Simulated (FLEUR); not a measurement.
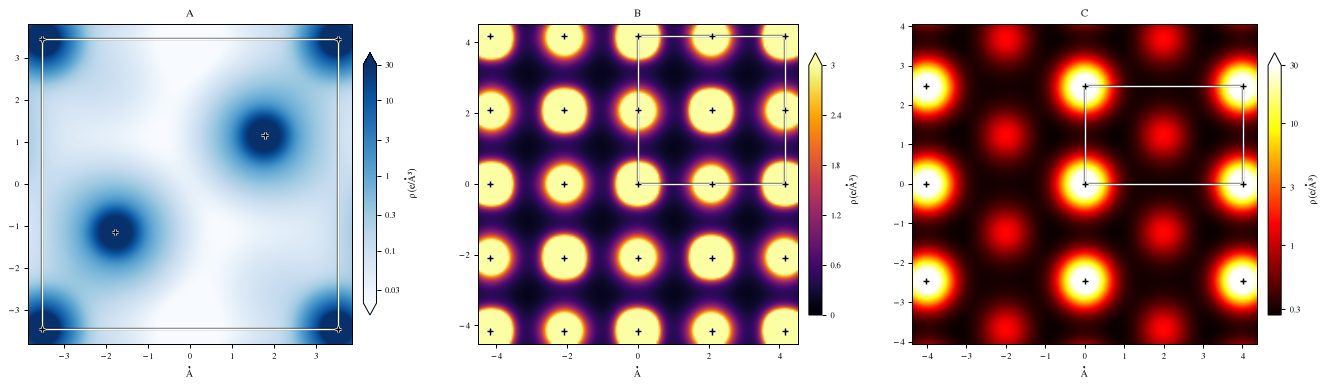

The electron density of 3 systems, each on a plane through atoms (crosses mark nuclei in the plane).

Computed with Kohn-Sham DFT of a periodic cell, PBEsol, all-electron (FLEUR MaX-R8.1 (later development tree)).

System 1: HfTe$_{2}$, the (110) plane of the conventional cell. Space group P-3m1; a cell that goes back to a database of computed crystals (as listed there, or changed since), not necessarily the ambient phase.

```
CELL_PARAMETERS angstrom
3.99240 0.00000 0.00000
-1.99620 3.45752 0.00000
0.00000 0.00000 7.03236
ATOMIC_POSITIONS crystal
Hf 0.00000 0.00000 0.00000
Te 0.66667 0.33333 0.75270
Te 0.33333 0.66667 0.24730
```

System 2: NiO, the (010) plane of the conventional cell. Space group Fm-3m; spin-polarised.

```xyz
8
Lattice="4.1718 0.0000 0.0000 0.0000 4.1718 0.0000 0.0000 0.0000 4.1718" Properties=species:S:1:pos:R:3 pbc="T T T"
Ni    0.0000    0.0000    0.0000
Ni    2.0859    2.0859    0.0000
Ni    2.0859    0.0000    2.0859
Ni    0.0000    2.0859    2.0859
O     2.0859    0.0000    0.0000
O     0.0000    2.0859    0.0000
O     0.0000    0.0000    2.0859
O     2.0859    2.0859    2.0859
```

System 3: Co, the (11̄0) plane of the conventional cell. Space group P6₃/mmc; a cell that goes back to a database of computed crystals (as listed there, or changed since), not necessarily the ambient phase; spin-polarised.

```
Co
1.0
     2.47200    0.00000    0.00000
    -1.23600    2.14081    0.00000
     0.00000    0.00000    4.02114
Co
2
Cartesian
  1.2360 0.7136 3.0159
  0.0000 1.4272 1.0053
```

### Which map belongs to which system?

Panel A is system 1, HfTe$_{2}$: the plane holds Hf and Te. Hf–Te (2.89 Å): ρ is about 0.35 e/Å³ halfway. Panel B is system 2, NiO: the plane holds Ni and O. Ni–O (2.09 Å): ρ at the midpoint is about 0.46 e/Å³. Panel C is system 3, Co: the plane holds Co. Co–Co (2.47 Å): ρ is about 0.35 e/Å³ halfway.

Time and hardware: 3 timed runs behind this (PBEsol single point; inputs of 2 to 3 atoms) took 51 s to 2.5 min of wall time each, on 1 to 4 threads or MPI ranks of Arm Neoverse V2 or Intel Xeon 6975P-C (Granite Rapids). Launch command of the longest: `inpgen -f crystal.txt -profile fastHighL; fleur_MPI`. The hosts were shared, so the times are rough.
